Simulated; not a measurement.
Structure data:

```cif
data_structure
_symmetry_space_group_name_H-M 'I 4/m m m'
_symmetry_Int_Tables_number 139
_cell_length_a 6.0939
_cell_length_b 6.0939
_cell_length_c 4.5797
_cell_angle_alpha 90.000
_cell_angle_beta 90.000
_cell_angle_gamma 90.000
_cell_volume 170.07
loop_
_atom_site_label
_atom_site_type_symbol
_atom_site_symmetry_multiplicity
_atom_site_Wyckoff_symbol
_atom_site_fract_x
_atom_site_fract_y
_atom_site_fract_z
_atom_site_occupancy
Si1 Si 8 h 0.17880 0.17880 0.00000 1
```

**What would a drawing of this structure show?**

The element is silicon. Its lattice is body-centred tetragonal, its space group I4/mmm (No. 139). The cell holds eight atoms. Counting contacts within bonding distance, the coordination numbers are Si 2.

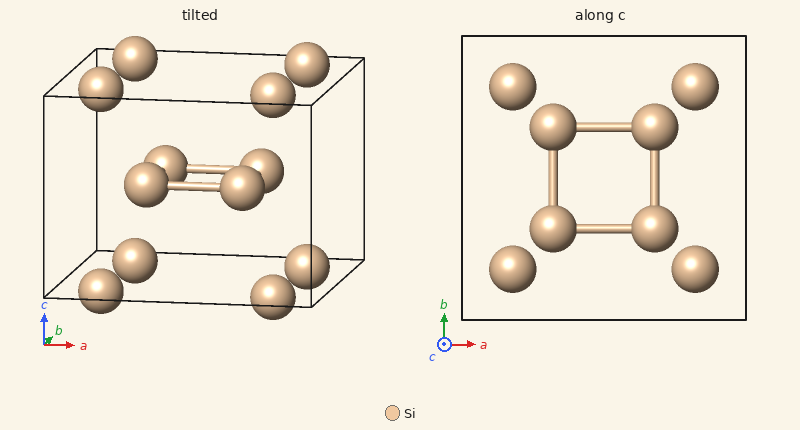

The structure above is drawn in ball-and-stick style and viewed slightly off an axis and along the c axis. The conventional unit cell is outlined; an atom on or near a face, edge or corner is repeated at each equivalent position. Colours: silicon light orange.

Starting structure: a structure listed in the Materials Project. The cell was then strained or its atoms displaced on purpose. It went into a calculation with the program.

At this level of theory the run's own cell isn't at rest (compressed, at 5 GPa and force components up to 2.6 eV/Å), so its distances can differ from those at equilibrium, the more so the softer the solid.

A run of the r2SCAN single point behind this (4 atoms in its input) took 28 s of wall time on one thread of Arm Neoverse V1, with a peak memory of 0.66 GiB. Command: `dft run input.yaml --threads 1 --pin off --max-ram 2560MiB --backend cpu --events-out ev --progress --plain --runs-dir out`. The host was shared with other jobs. The program was a development build.
